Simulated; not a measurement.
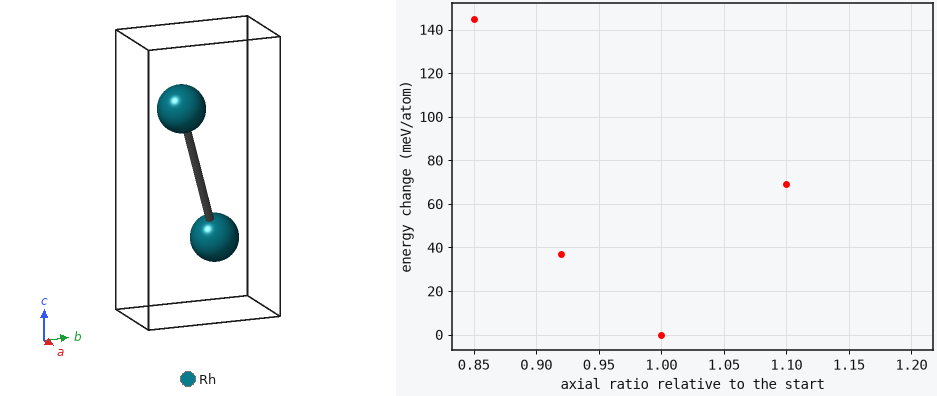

The picture above shows the energy change against relative axial ratio for Rh, space group P6_3/mmc (No. 194). The cell is drawn beside the plot.

Starting cell:
```xyz
2
Lattice="2.7310 0.0000 0.0000 -1.3655 2.3651 0.0000 0.0000 0.0000 4.4285" Properties=species:S:1:pos:R:3 pbc="T T T"
Rh    1.3655    0.7884    3.3214
Rh    0.0000    1.5767    1.1071
```

Calculation: deformation of a crystal at fixed volume, lengths along the axis scaled against those across it, fractional coordinates fixed, by plane-wave density functional theory with PAW datasets, free energies less that of the undisturbed cell; scalar-relativistic. Level: r2SCAN, no spin polarisation.

```tsv
setting	value
wave cutoff	500 eV
k mesh	24×24×12
occupations	Gaussian
smearing width	0.15 eV
k shift	(0, 0, 0) (mesh steps)
start	as given
path	axial
axis direction	(0, 0, 1) (Cartesian unit vector)
```

The point at relative axial ratio 1.20 is left out of the plot. What does the calculation give there?

```
axial ratio relative to the start  energy change (meV/atom)
                             1.20                       254
```

Note: reference crystal is not relaxed; the atomic fractions, and in a volume scan the shape, are frozen while scaling, which makes layered, chain and framework solids too stiff.

Time and hardware: 4 of the runs behind this (r2SCAN single point; inputs of 2 atoms) took 23 to 32 s of wall time each, on one thread of Intel Xeon Platinum 8259CL (Skylake/Cascade Lake). Launch command: `dft run input.yaml --threads 1 --pin off --max-ram 2560MiB --backend cpu --events-out ev --progress --plain --runs-dir out`. The hosts were shared, so the times are rough. The program was a development build.
